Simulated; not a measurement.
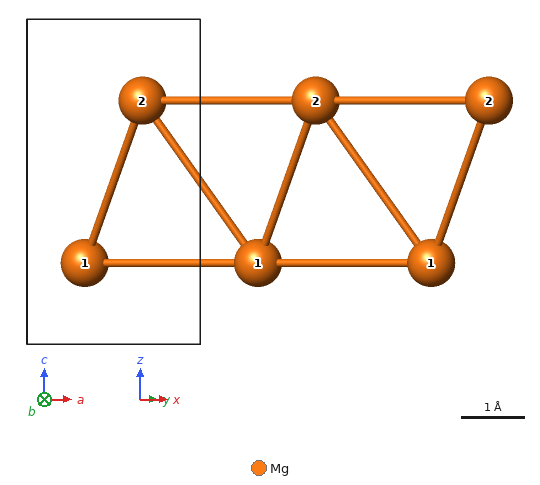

Solid Mg (P6_3/mmc): the cell is strained equally along x and y and separately along z, with the atoms kept at their fractional coordinates. x, y and z are the Cartesian axes of the input. The picture shows the reference cell. A ball-and-stick model of the cell of the calculation, repeated 3 × 3 × 1 with one cell outlined, seen along the b axis.

These are results of an electronic-structure code, DFT PBEsol, scalar-relativistic, plane waves, PAW, not measurements. Settings: plane-wave cutoff 420 eV; k-point mesh 18 × 18 × 10; occupations gaussian; smearing width 0.15 eV; no spin polarisation. Energies (free energies at the smearing named) are counted from the cell as listed in its source, which wasn't relaxed.

```
CELL_PARAMETERS angstrom
3.20927 0.00000 0.00000
-1.60464 2.77931 0.00000
0.00000 0.00000 5.21033
ATOMIC_POSITIONS crystal
Mg 0.33333 0.66667 0.25000
Mg 0.66667 0.33333 0.75000
```

### What energies does the calculation give on a grid with rows −0.080, −0.040, 0.000, 0.040, 0.080 and columns −0.080, −0.040, 0.000, 0.040, 0.080 (strain along x and y; strain along z)?

Rows: strain along x and y; columns: strain along z; values in meV/atom.

|  | −0.080 | −0.040 | 0.000 | 0.040 | 0.080 |
| --- | --- | --- | --- | --- | --- |
| −0.080 | 142.0 | 96.3 | 74.7 | 70.2 | 76.7 |
| −0.040 | 52.9 | 20.5 | 9.4 | 14.3 | 30.3 |
| 0.000 | 21.9 | 0.6 | 0.0 | 13.2 | 36.6 |
| 0.040 | 31.6 | 20.8 | 28.8 | 50.2 | 80.1 |
| 0.080 | 68.9 | 68.9 | 84.2 | 112.2 | 148.3 |

In pairs of (strain along x and y; strain along z): the lowest computed point lies at (0.000, 0.000) (0.0 meV/atom), the highest at (0.080, 0.080) (148.3 meV/atom). The valley is tilted: raising the in-plane strain is made harder by raising the strain along z. Over the ranges scanned the energy rises more along the first axis, the in-plane strain. The pressure runs from −5.7 GPa at (0.080, 0.080) to 12.5 GPa at (−0.080, −0.080).

As a map, interpolated between the computed points (dots):

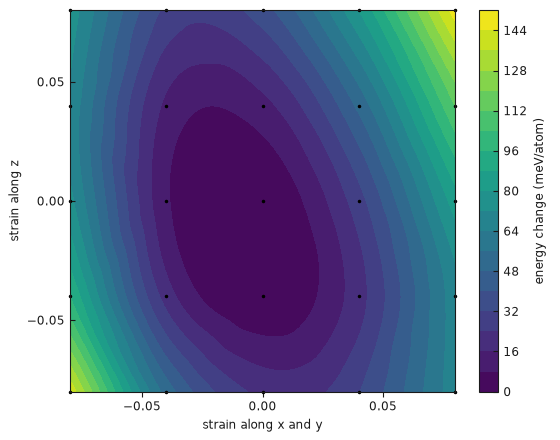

Time and hardware: 24 of the runs behind this (PBEsol single point; inputs of 2 atoms) needed 5.3 to 11 s of wall time each (median 6.7 s), on one thread of Arm Neoverse V1. Launch command: `dft run input.yaml --threads 1 --pin off --max-ram 2560MiB --backend cpu --events-out ev --progress --plain --runs-dir out`. The hosts were shared, so the times are rough. The program was a development build.
